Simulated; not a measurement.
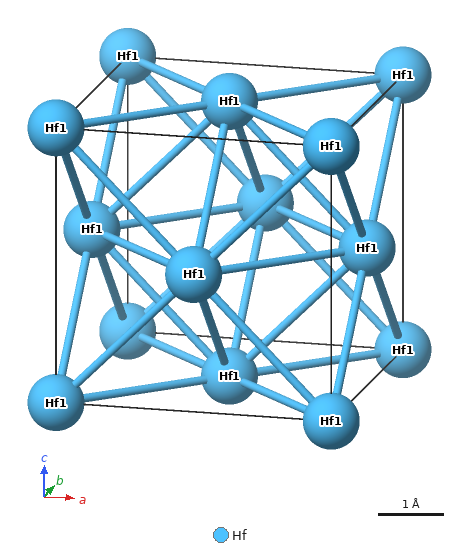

This is a symmetric starting cell of Hf (made from another compound by putting Hf in place of Ir). Style: ball-and-stick. Shown: the conventional cell (4 times the calculation's cell), slightly off an axis. Lengths and directions refer to the drawn axes.

The calculation used DFT PBEsol, scalar-relativistic, plane waves, PAW. (plane-wave cutoff 420 eV; k-point mesh 16 × 16 × 16; occupations gaussian; smearing width 0.1 eV; no spin polarisation)

The variant: All lengths are scaled by −2.8 % (volume −8.1 %), the atoms keeping their fractional coordinates. No relaxation follows. The starting cell wasn't computed here and needn't be at equilibrium, so the pressure needn't be due to the change alone.

### What is the effect?

The pressure is 12.8 GPa (not all of it need come from the change, since the unchanged cell can be under pressure at this level too). All forces vanish by symmetry. Some distances before and after: Hf–Hf 3.108 → 3.021 Å. The space group stays Fm-3m (No. 225).

Drawn alike, the variant:

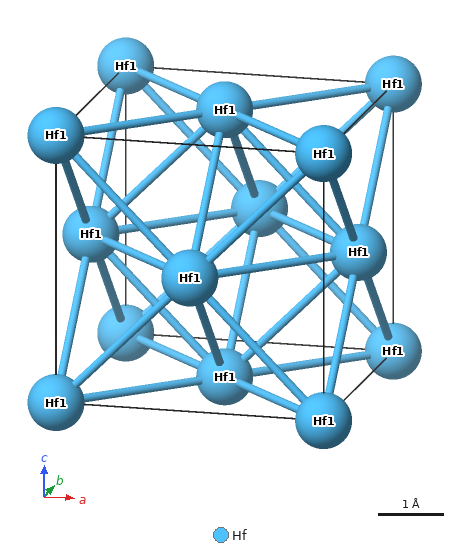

Cost: the PBEsol single point behind this took 7.1 s on one thread (processor not recorded). Command: `dft run input.yaml --threads 1 --pin off --max-ram 1331MiB --backend cpu --events-out ev --progress --plain --runs-dir out`. The program was a development build.
